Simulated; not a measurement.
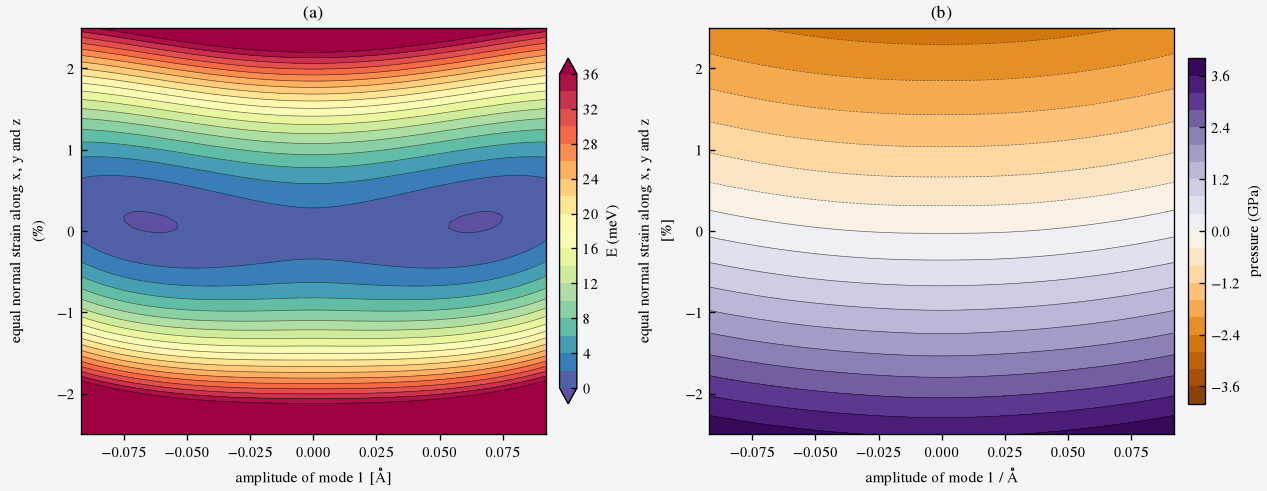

SnTe (Fm-3m, No. 225; 2 atoms in the cell). The energy is mapped over a normal mode and a strain (zone-centre modes of the 2-atom cell of this scan) (x, y and z along the cube axes). The first coordinate is: amplitude of mode 1 (48i cm⁻¹), largest displacement in the unstrained cell; the second: equal normal strain along x, y and z. Nothing is relaxed (the pattern is fixed in fractional coordinates). Grid: 11 × 7 points; 42 points were computed and 35 follow by symmetry. Points are written as (first, second). Energies: meV per cell, counted from the lowest grid point. The calculation used DFT PBE, scalar-relativistic, plane waves, PAW. Settings: cutoff 420 eV, k-mesh 10×10×10, gaussian smearing 0.03 eV, no spin polarisation.

Panel (a) is the energy and panel (b) the computed pressure on the same grid.

The picture shows filled contours, one colour for all values above the top of the scale. Between grid points the surface is interpolated.

Question: How does the pressure vary over the map, and what is it at the lowest grid point?

Answer: It runs from −2.6 GPa at (0.000 Å, 2.50 %) to 4.0 GPa at (−0.092 Å, −2.50 %). At the lowest grid point, (−0.055 Å, 0.00 %), it is 0.1 GPa.

| second ↓, first → | −0.092 | −0.074 | −0.055 | −0.037 | −0.018 | 0.000 | 0.018 | 0.037 | 0.055 | 0.074 | 0.092 |
| --- | --- | --- | --- | --- | --- | --- | --- | --- | --- | --- | --- |
| 2.50 | −2.3 | −2.4 | −2.5 | −2.5 | −2.6 | −2.6 | −2.6 | −2.5 | −2.5 | −2.4 | −2.3 |
| 1.67 | −1.5 | −1.6 | −1.7 | −1.8 | −1.8 | −1.8 | −1.8 | −1.8 | −1.7 | −1.6 | −1.5 |
| 0.83 | −0.7 | −0.8 | −0.9 | −0.9 | −1.0 | −1.0 | −1.0 | −0.9 | −0.9 | −0.8 | −0.7 |
| 0.00 | 0.3 | 0.2 | 0.1 | 0.0 | 0.0 | 0.0 | 0.0 | 0.0 | 0.1 | 0.2 | 0.3 |
| −0.83 | 1.4 | 1.3 | 1.1 | 1.1 | 1.0 | 1.0 | 1.0 | 1.1 | 1.1 | 1.3 | 1.4 |
| −1.67 | 2.6 | 2.5 | 2.4 | 2.3 | 2.2 | 2.2 | 2.2 | 2.3 | 2.4 | 2.5 | 2.6 |
| −2.50 | 4.0 | 3.8 | 3.7 | 3.6 | 3.6 | 3.5 | 3.6 | 3.6 | 3.7 | 3.8 | 4.0 |

Run time: the run behind this (2 atoms in its input) took 9 min of wall time on one thread of Arm Neoverse V1. The command was `dft run input.yaml --threads 1 --pin off --max-ram 2048MiB --backend cpu --events-out ev --progress --plain --runs-dir out`. The host was shared, and the program was a development build.
